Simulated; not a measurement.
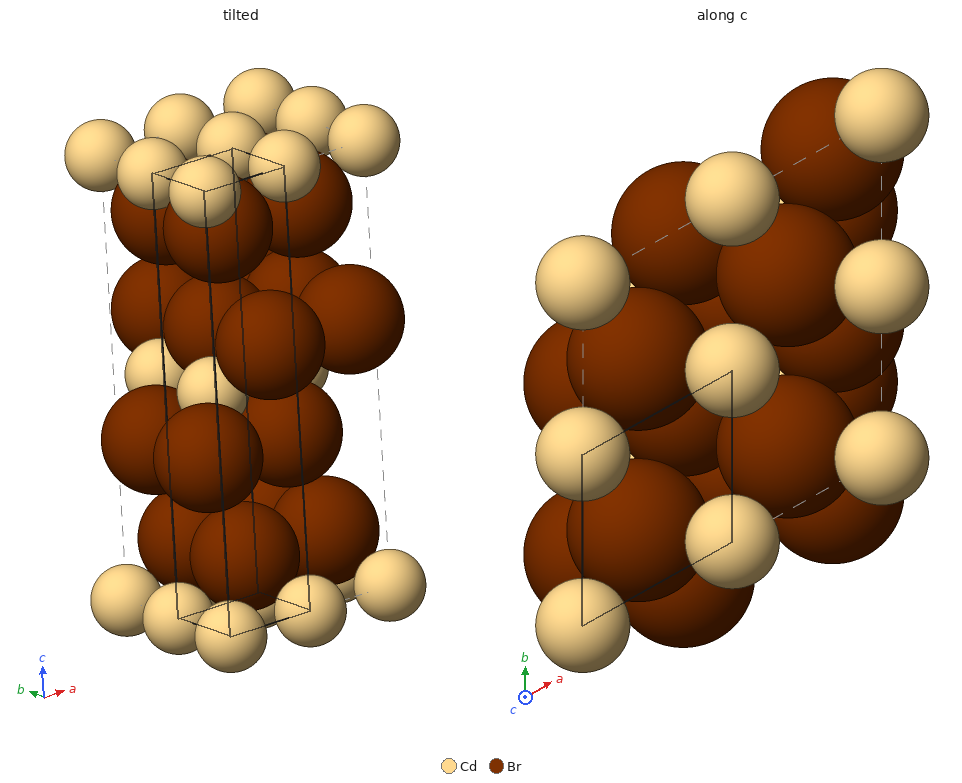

Space-filling drawing of the structure, looking slightly off an axis and along the c axis. The solid box is one unit cell, and 2×2×1 cells are shown.

CdBr₂, a = 3.97 Å, b = 3.97 Å, c = 13.31 Å, α = 81.42°, β = 81.42°, γ = 60.00°.

The calculation used DFT PBEsol, scalar-relativistic, plane waves, PAW, with wavefunction cutoff 420 eV, k-points about 0.31 Å⁻¹ apart, Gaussian smearing of 0.05 eV, no spin polarisation.

Question: How large a gap does the method give, if there is one?

Answer: A semiconductor at this level, with a gap of 2.86 eV on the k-mesh (the true edges may lie between mesh points, so the gap can be somewhat smaller).

Question: What is the computed pressure?

Answer: The computed pressure is 0.0 GPa, close to zero.

The initial geometry was a structure listed in the Materials Project. The cell was then strained or its atoms displaced on purpose. It was run through an electronic-structure code as a DFT input.

The PBEsol single point behind this (6 atoms in its input) took 37 s of wall time on 2 threads of Arm Neoverse V2, with a peak memory of 0.77 GiB. The host was shared, so the time is rough. The program was a development build.
